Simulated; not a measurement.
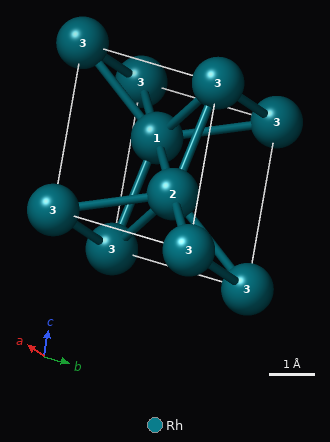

Fig. 1: The starting structure (ball-and-stick view of the cell of the calculation, seen at an oblique angle; atoms are numbered from 1 in the order of the input). Near neighbours in the crystal (not all of them lie inside the picture): Rh has 12 Rh at 2.71 Å.

# Run report: Rh, geometry relaxation

System: Rh (Fm-3m, 3 atoms in the cell).
Method: DFT PBE, scalar-relativistic, plane waves, PAW, no spin polarisation.

The structure derives from a Materials Project entry. It belongs to a series of runs on one base structure; here: 0 of 3 Rh sites taken by Ru, cell and atoms relaxed. Figures and captions count atoms from 1; the log counts them from 0 in places.

### The program's output
```
Engine: dft, x86_64-unknown-linux-gnu
Pseudopotentials: kind: paw
Pseudopotential: Rh, paw, valence charge 17, recommended cutoff 420 eV (normal), Rh.paw
Functional definition: PBE
  parameter kappa = 0.804
  parameter beta = 0.06672455060314922
  exchange = pbe_x(kappa = kappa, mu = beta*pi^2/3)
  correlation = pbe_c(beta = beta)
Crystal: 3 atoms, lattice volume = 42.134 Å³
Basis set: ecut = 420 eV, 819 PW (Γ), exchange–correlation on 40×54×64 points (8 copies of the dense FFT grid, shifted against one another)
Bands: 31, of which v1, the nominal top of the filled ones, is band 26 counted from 1 (25 counted from 0)
Symmetry: 24 space group operations
Space group: Fm-3m (ITA 225), of the structure as read, at distance tolerance 3.5e-5 Å
k-points: 621 of 4096
Non-local potential: Rh, projectors of the file, l = 0: 3, l = 1: 2, l = 2: 2, l = 3: 1
PAW form: soft (Blöchl's): semilocal exchange-correlation on the pseudo side does not see the compensation charge
PAW one-centre angular grid: Rh, 590 points (default); XC on 64 Gauss nodes
Initial density: superposition of atomic densities (neutral atoms: chi_scale 0, normalization atom), corrected by the library's trained network
Initial wavefunctions: pseudopotential atomic-orbital guess
Functional: x = pbe(κ = 0.804, μ = 0.2195149727645171), c = pbe(β = 0.06672455060314922)
SCF iter   1: F=—  HF=-19208.674107 eV  |F-HF|=—  |Δ(HF+E_count)|=         —  Δρ=2.79e-3  dr2=8.96e-4  ethr=1.77e-3  ⟨swp⟩=5.0  Hψ=64670  notcnv=0
preconditioner: auto → Kerker (q_TF=auto, 2.817 Å⁻¹)  [metal: Δε(μ)=0.003 eV  Ē_g=6.709 eV  σ=0.100 eV  W_gap=0.02  n_scr=10 (ndim 8)  ℏωp=29.7 eV  f_vac=0.000  D(μ)=4.00/eV (n_scr^D=46)]
SCF iter   2: F=—  HF=-19208.676990 eV  |F-HF|=—  |Δ(HF+E_count)|=   2.88e-3  Δρ=1.52e-3  dr2=2.13e-4  ethr=1.76e-6  ⟨swp⟩=2.4  Hψ=40461  notcnv=0
SCF iter   3: F=—  HF=-19208.677209 eV  |F-HF|=—  |Δ(HF+E_count)|=   2.18e-4  Δρ=3.26e-4  dr2=2.24e-5  ethr=4.18e-7  ⟨swp⟩=2.0  Hψ=27071  notcnv=0
SCF iter   4: F=—  HF=-19208.677207 eV  |F-HF|=—  |Δ(HF+E_count)|=   2.03e-6  Δρ=7.38e-5  dr2=1.48e-6  ethr=4.39e-8  ⟨swp⟩=2.1  Hψ=25502  notcnv=0
iter 5 did not close the SCF: its close was put off for the readings that it lacked (scf_convergence_deferred on its scf_iter line)
SCF iter   5: F=-19208.677207 eV  HF=-19208.677207 eV  |F-HF|=1.81e-8  |Δ(HF+E_count)|=   1.92e-7  Δρ=1.37e-5  dr2=4.65e-8  ethr=2.89e-9  ⟨swp⟩=2.0  Hψ=26724  notcnv=0
SCF iter   6: F=-19208.677207 eV  HF=-19208.677207 eV  |F-HF|=2.38e-9  |Δ(HF+E_count)|=   2.12e-8  Δρ=4.18e-6  dr2=4.80e-9  ethr=9.13e-11  ⟨swp⟩=5.9  Hψ=109742  notcnv=0
SCF 1 converged in 6 iterations: F = -19208.677207 eV  dr2 = 4.80e-9
  greatest PAW one-centre occupation: 1.000 electrons in one spin orbital (limit 2), on the Rh atom at site 2 (counted from 0), in its partial waves of l = 0
relax step   1: F+E_penalty+E_count = -19208.67720660 eV  Δ(F+E_penalty+E_count) = +0.000e0 eV  max|allowed force component| = 1.466e-28 eV/Å  Δτ_max = 0.0000 Å  P = +0.015 GPa  Ω = 42.134 Å³  (6 SCF iters, dr2 threshold 1.00e-7 eV, accepted)
Initial density: handed on by an earlier stage of this run
Initial wavefunctions: pseudopotential atomic-orbital guess (no wavefunctions were taken with the density)
iter 1 solved again at ethr=2.85e-8 eV; its pass at ethr=3.10e-3 eV (dr2=1.46e-5 eV) is discarded
SCF iter   1: F=—  HF=-19208.677209 eV  |F-HF|=—  |Δ(HF+E_count)|=         —  Δρ=4.54e-6  dr2=6.29e-9  ethr=2.85e-8  ⟨swp⟩=3.0  Hψ=115898  notcnv=0
preconditioner: auto → Kerker (q_TF=auto, 2.817 Å⁻¹)  [metal: Δε(μ)=0.001 eV  Ē_g=6.710 eV  σ=0.100 eV  W_gap=0.01  n_scr=10 (ndim 8)  ℏωp=29.7 eV  f_vac=0.000  D(μ)=3.99/eV (n_scr^D=46)]
SCF iter   2: F=—  HF=-19208.677207 eV  |F-HF|=—  |Δ(HF+E_count)|=   2.01e-6  Δρ=2.09e-6  dr2=8.80e-10  ethr=1.23e-11  ⟨swp⟩=3.2  Hψ=41492  notcnv=0
iter 3 did not close the SCF: its close was put off for the readings that it lacked (scf_convergence_deferred on its scf_iter line)
SCF iter   3: F=-19208.677207 eV  HF=-19208.677207 eV  |F-HF|=2.91e-11  |Δ(HF+E_count)|=  3.64e-11  Δρ=7.39e-7  dr2=1.09e-10  ethr=1.73e-12  ⟨swp⟩=2.4  Hψ=27726  notcnv=0
iter 4 did not close the SCF: its close was put off for the readings that it lacked (scf_convergence_deferred on its scf_iter line)
SCF iter   4: F=-19208.677207 eV  HF=-19208.677207 eV  |F-HF|=0.00e0  |Δ(HF+E_count)|=  3.64e-11  Δρ=1.43e-7  dr2=6.74e-12  ethr=1.00e-12  ⟨swp⟩=1.0  Hψ=19251  notcnv=0
iter 5 did not close the SCF: its close was put off for the readings that it lacked (scf_convergence_deferred on its scf_iter line)
SCF iter   5: F=-19208.677207 eV  HF=-19208.677207 eV  |F-HF|=3.64e-12  |Δ(HF+E_count)|=    0.00e0  Δρ=3.52e-8  dr2=2.91e-13  ethr=1.00e-12  ⟨swp⟩=1.0  Hψ=19251  notcnv=0
iter 6 did not close the SCF: its close was put off for the readings that it lacked (scf_convergence_deferred on its scf_iter line)
SCF iter   6: F=-19208.677207 eV  HF=-19208.677207 eV  |F-HF|=0.00e0  |Δ(HF+E_count)|=    0.00e0  Δρ=8.90e-9  dr2=1.27e-14  ethr=1.00e-12  ⟨swp⟩=1.0  Hψ=19251  notcnv=0
SCF iter   7: F=-19208.677207 eV  HF=-19208.677207 eV  |F-HF|=7.28e-12  |Δ(HF+E_count)|=    0.00e0  Δρ=1.73e-9  dr2=4.86e-16  ethr=1.00e-12  ⟨swp⟩=2.0  Hψ=56855  notcnv=0
SCF 2 converged in 7 iterations: F = -19208.677207 eV  dr2 = 4.86e-16
relax step   2: F+E_penalty+E_count = -19208.67720660 eV  Δ(F+E_penalty+E_count) = -1.855e-9 eV  max|allowed force component| = 1.949e-27 eV/Å  Δτ_max = 0.0000 Å  P = +0.015 GPa  Ω = 42.134 Å³  stress off target by 1.18e-1 GPa  SCF on the basis re-selected at this cell (its energy is not comparable with the rows above)  (7 SCF iters)
```

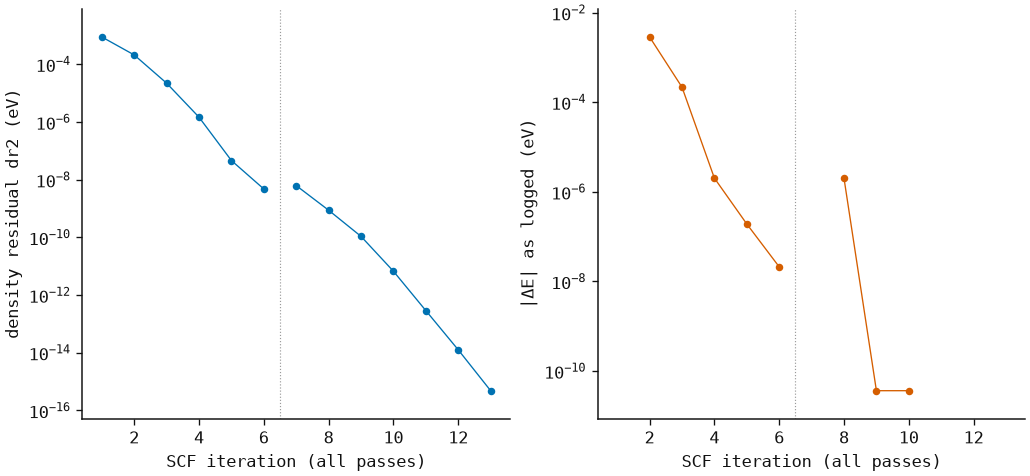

Fig. 2: Convergence of the self-consistent field: density residual dr2 and size of the energy change against the SCF iteration. The dotted lines part the SCF passes of the relaxation: geometry steps, rejected trials and re-solves on a re-selected basis. The passes take 6 and 7 iterations.

```
basis re-selected at this cell: Δ(F+E_penalty+E_count) = -1.855e-9 eV, ΔP = -0.000 GPa vs the last step (what re-selecting the basis moved, of the pressure what is left beyond the Pulay correction that the steps carried, after the strain that the cell walked since its last selection, with what the two solves' SCF thresholds leave and, on support functions, any second-order correction that the steps lacked; it is no measure of the basis error at this ecutwfc). This SCF's stress stands 1.18e-1 GPa from its target on what of the cell is left free (relax.cell.stress_tol is 1.50e-1 GPa) and its largest allowed force component is 1.95e-27 eV/Å (relax.f_tol is 1.50e-2 eV/Å): within both
SCF converged after 7 iterations
Free energy (F): -19208.677207 eV
Harris-Foulkes:  -19208.677207 eV  (|F-HF|=7.28e-12)
Internal energy: -19208.657249 eV  (E = F + TS)
E sigma→0 (E₀):  -19208.667228 eV
Entropy (-TS):   -0.019958 eV (-6.653 meV/atom)
Fermi energy:    21.783301 eV
--- Per-component energies (eV) ---
  E_band       = -282.455627
  E_kinetic    = 1718.441504
  E_local      = -4768.034265  (includes V_loc(G=0)·N_el)
  E_nonlocal   = 1063.588099
  E_hartree    = 1675.873293
  E_xc         = -665.301738
  E_vxc        = -835.170521  (∫ρ·V_xc dr)
  E_paw        = -10760.562967  (= ΣΔE_a)
  E_vpaw       = -813.029684  (= ΣTr[D̂ρ^β])
  E_aug_tail   = 0.002653  (compensation charges beyond the density's cutoff)
  E_ewald      = -7472.663828
  E_smearing   = -0.019958  (= −TS)
  E_closure    = 0.000000  (closes the sum)
  Σ components = -19208.677207   (vs F -19208.677207, Δ=0.00e0)
--- Forces (eV/Å), atoms counted from 1 ---
  atom   1  Rh    -0.00000000    -0.00000000     0.00000000
  atom   2  Rh    -0.00000000    -0.00000000    -0.00000000
  atom   3  Rh    -0.00000000     0.00000000     0.00000000
  max |Σ_I F_I| component: 3.45e-27 eV/Å
--- Stress (GPa, compression-positive) ---
       -0.003863       0.000000      -0.000000
        0.000000       0.024337      -0.093778
       -0.000000      -0.093778       0.024337
  P = ⅓ Tr σ = 0.0149 GPa (0.149 kbar)
--- Band table (eV; the first three rows and the last of 621) ---
  k-point 0: bands = ["-57.0293", "-56.9008", "-56.9008", "-24.9870", "-24.9870", "-24.9817", "-24.9817", "-24.6885", "-24.6885", "-24.5254", "-24.5239", "-24.5230", "13.9791", "16.8962", "16.8962", "17.7897", "17.7897", "18.8056", "18.8064", "18.8067", "18.9572", "18.9572", "20.5898", "20.5898", "20.8231", "20.8236", "21.7312", "21.7312", "28.3127", "28.3127", "31.5137"]
  k-point 1: bands = ["-57.0282", "-56.9053", "-56.8976", "-25.0205", "-25.0097", "-24.9570", "-24.9407", "-24.7058", "-24.6707", "-24.5328", "-24.5260", "-24.5235", "14.0252", "16.6687", "17.1247", "17.4945", "18.0277", "18.6303", "18.7826", "18.8226", "18.8294", "19.3440", "20.3682", "20.8018", "20.8243", "20.8434", "21.4953", "21.9504", "27.3750", "29.2780", "30.5013"]
  k-point 2: bands = ["-57.0247", "-56.9111", "-56.8953", "-25.0562", "-25.0229", "-24.9224", "-24.8983", "-24.7220", "-24.6527", "-24.5547", "-24.5325", "-24.5252", "14.1617", "16.4531", "17.1690", "17.3338", "18.1965", "18.3648", "18.7162", "18.8702", "18.8955", "19.7884", "20.1858", "20.7401", "20.8293", "21.1192", "21.2469", "22.1488", "26.4692", "29.5094", "30.2635"]
  k-point 620: bands = ["-56.9178", "-56.9178", "-56.8923", "-25.1614", "-25.1614", "-24.9739", "-24.9715", "-24.7815", "-24.7098", "-24.7098", "-24.6441", "-24.6441", "16.3893", "16.3893", "16.9278", "18.1031", "18.1040", "18.2401", "18.2401", "19.2534", "19.2534", "20.0639", "20.0639", "20.6267", "22.2327", "22.2327", "22.7412", "25.4602", "25.4602", "30.0837", "30.0837"]
--- Relaxed structure (1 steps of the walk, 1 accepted, 1 SCFs on fresh bases) ---
  F+E_penalty+E_count = -19208.67720660 eV   max|allowed force component| = 1.949e-27 eV/Å   (the final SCF, on the basis selected at the relaxed cell)
  cell:  # Å, volume = 42.1344 Å³
    - [0.0, 1.9149689484, -1.9149689484]
    - [3.8299378968, 0.0, 0.0]
    - [-1.9149689484, -3.8299378968, -1.9149689484]
  atoms:
    - { symbol: Rh, position: [0.3333333333333333, 0.3333333333333333, 0.6666666666666666] }
    - { symbol: Rh, position: [0.6666666666666666, 0.6666666666666665, 0.3333333333333333] }
    - { symbol: Rh, position: [0.0, 0.0, 0.0] }
```

### Trajectory as extended XYZ (Å, eV, eV/Å), 2 frames, from step=1 to step=2
```
3
Lattice="0.0000 1.9150 -1.9150 3.8299 0.0000 0.0000 -1.9150 -3.8299 -1.9150" Properties=species:S:1:pos:R:3:forces:R:3 step=1 energy=-19208.67721 pressure_GPa=0.02
Rh    0.0000   -1.9150   -1.9150    0.0000   0.0000   0.0000
Rh    1.9150    0.0000   -1.9150    0.0000   0.0000   0.0000
Rh    0.0000    0.0000    0.0000    0.0000   0.0000   0.0000
3
Lattice="0.0000 1.9150 -1.9150 3.8299 0.0000 0.0000 -1.9150 -3.8299 -1.9150" Properties=species:S:1:pos:R:3:forces:R:3 step=2 energy=-19208.67721 pressure_GPa=0.01
Rh    0.0000   -1.9150   -1.9150    0.0000   0.0000   0.0000
Rh    1.9150    0.0000   -1.9150    0.0000   0.0000   0.0000
Rh    0.0000    0.0000    0.0000    0.0000   0.0000   0.0000
```

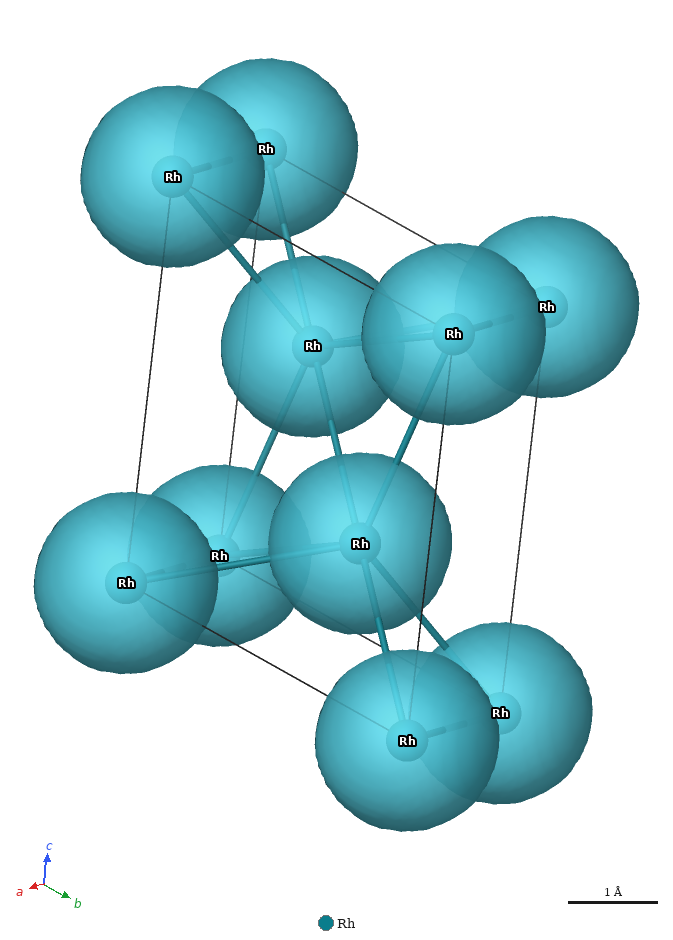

Fig. 3: Isosurface of the valence electron density at 0.6 e/Å³ (cyan), seen slightly off an axis. Sticks mark near contacts. The outline is the calculation cell. At this value the density breaks into separate islands; it holds about 80 % of the electrons treated as valence (semicore included). It is pinched off along the Rh–Rh (2.71 Å) contacts. On the grid the lowest density along these lines, outside the cores, is 0.36 e/Å³ (Rh–Rh, 2.71 Å). Core electrons are frozen (PAW), so the fields are smoothed inside the atomic spheres.

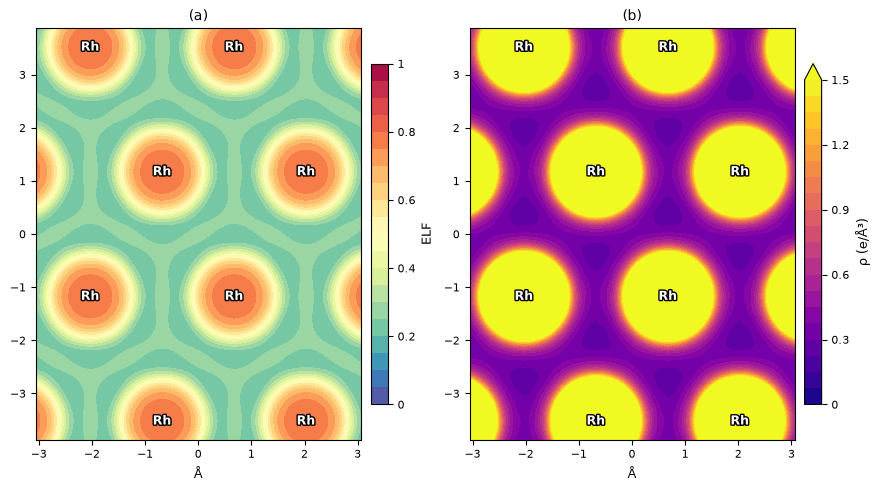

Fig. 4: (a) electron localisation function; (b) valence pseudo-density on the (011) plane of the calculation cell. The section cuts through Rh sites. Rh–Rh (2.71 Å): ρ at the midpoint is about 0.36 e/Å³; the ELF is about 0.25 at the midpoint (no localised pair between them). Away from the nuclei the density in this plane falls to 0.27 e/Å³ at its lowest. The strong features right at Rh lie inside the PAW spheres (semicore, d or f shells) and say nothing about bonding.

This output came from the following input.

### Input file
```yaml
crystal:
  lattice:
    - [0.0, 1.9149689484, -1.9149689484]
    - [3.8299378968, 0.0, 0.0]
    - [-1.9149689484, -3.8299378968, -1.9149689484]
  atoms:
    - { symbol: Rh, position: [0.3333333333, 0.3333333333, 0.6666666667] }
    - { symbol: Rh, position: [0.6666666667, 0.6666666667, 0.3333333333] }
    - { symbol: Rh, position: [0.0, 0.0, 0.0] }
basis:
  ecutwfc: 420
kpoints:
  mp_grid: { grid: [16, 16, 16] }
hamiltonian:
  xc: pbe
scf:
  occupations: { method: gaussian, width: 0.1 }
output:
  forces: true
  stress: true
  eigenvalues: true
  write_density: true
  write_potential: true
  elf: true
  volumetric_format: npy
relax:
  adjacent_minimum: "off"
  f_tol: 0.015
  max_steps: 60
  cell: { stress_tol: 0.15 }
```

Run as:
```bash
dft run input.yaml --threads 1 --pin off --max-ram 2560MiB --backend cpu --events-out ev --progress --plain --runs-dir out
```

### Results in brief

| quantity | value |
| --- | --- |
| outcome | converged |
| space group (tolerance 0.01 Å) | Fm-3m (225) |
| electrons treated | 51 |
| free energy | −19208.6772 eV |
| Fermi energy | 21.783 eV |
| gap on the k-point mesh | none (metallic) |
| pressure | 0.01 GPa |
| final volume | 42.13 Å³ |
| largest force (length of the vector) at the end | under 0.001 eV/Å |
| final cell | a = 2.708 Å, b = 3.830 Å, c = 4.691 Å, α = 114.09°, β = 106.78°, γ = 90.00° |
| hardware | 1 thread of Intel Xeon (Granite Rapids), 192 GiB of memory available, shared host |
| wall time | 39 s |
| peak memory | 0.87 GiB |
